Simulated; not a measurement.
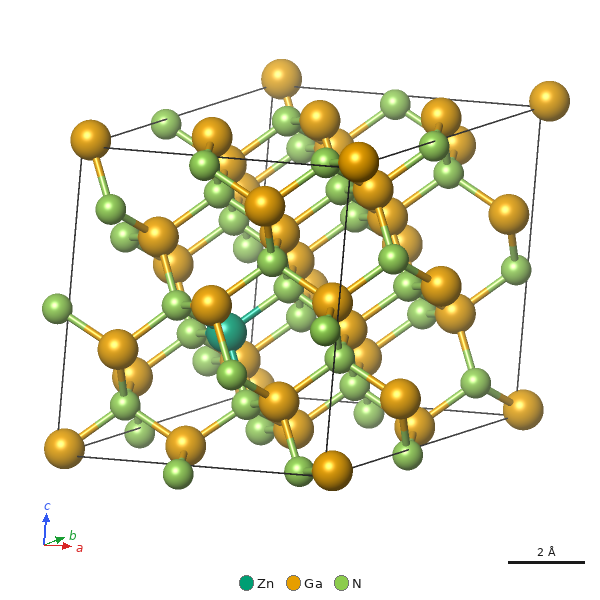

The structure above is drawn in ball-and-stick style and viewed from a general direction. Thin lines show the supercell, with boundary atoms drawn in all their periodic places. The host is GaN, in a cell of 48 sites, and the cell is neutral.

Describe the defect.

Answer. Zinc on a gallium site (a substitutional impurity). It is bonded to four N in a tetrahedral arrangement at about 2.0 Å.

All computed values are from the program, DFT PBE, scalar-relativistic, plane waves, PAW. Settings: wavefunction cutoff 420 eV, a 2×2×2 grid in reciprocal space, Gaussian smearing of 0.01 eV, collinear spins.

Is the defect spin-polarised?

Answer. Yes, a net moment of 1.0 μB per cell in this solution.

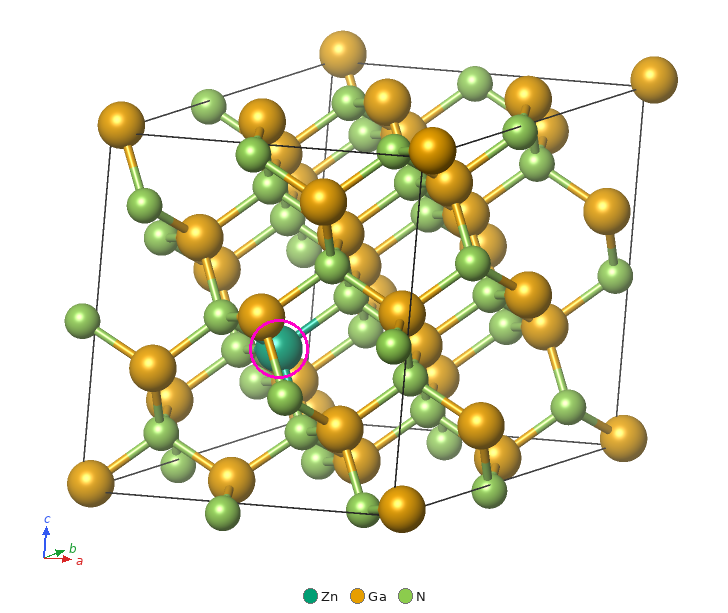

The same cell with a ring at the defect's site.

The atoms were relaxed in the host's cell with DFT PBE, scalar-relativistic, plane waves, PAW.

Cost: a run of the PBE relaxation behind this (48 atoms in its input) took 4.2 min of wall time on 4 threads of Arm Neoverse V1, with a peak memory of 3 GiB. The machine was shared, so the time is rough. The program was a development build.
